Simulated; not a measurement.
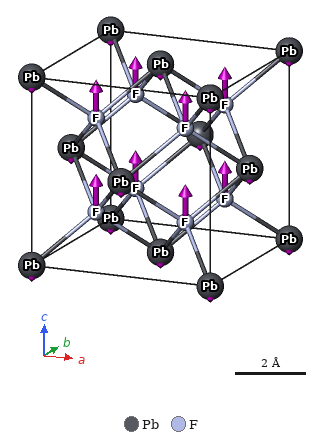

Lattice vibrations of a crystal of PbF2 relaxed at 22 GPa, space group Fm-3m (No. 225), at the zone centre. The optical levels lie at 211 (×3), 336 (×3) cm⁻¹. One mode is drawn. The purple arrows give the relative displacements of the atoms. A ball-and-stick model of the conventional cell (4 times the calculation's cell), seen slightly off an axis. Lengths and directions refer to the drawn axes.

The calculation used an electronic-structure code, DFT PBE+D3(BJ), scalar-relativistic, plane waves, PAW. Settings: plane-wave cutoff 420 eV; k-point mesh 8 × 8 × 8; occupations fixed; target pressure 22 GPa; no spin polarisation.

Frequencies are those without the non-analytic (LO–TO) term.

**To which level does it belong?**

The level at 211 cm⁻¹. This is the T₁u mode (triply degenerate; one member of the set is drawn), the lowest optical level, infrared-active by symmetry. The F sublattice moves against the Pb sublattice, along c; the kinetic energy is shared as F 85 %, Pb 15 %. Its infrared intensity is 25 (D/Å)²/amu for the set. The value is the transverse one; the longitudinal partner lies at 397 cm⁻¹.

Timing: the PBE+D3(BJ) phonon run behind this needed 80 s of wall time on one thread of Arm Neoverse N1, with a peak memory of 0.6 GiB. Launch command: `dft run input.yaml --threads 1 --pin off --max-ram 1228MiB --backend cpu --events-out ev --progress --plain --runs-dir out`. The host was shared, so the time is rough. The program was a development build.
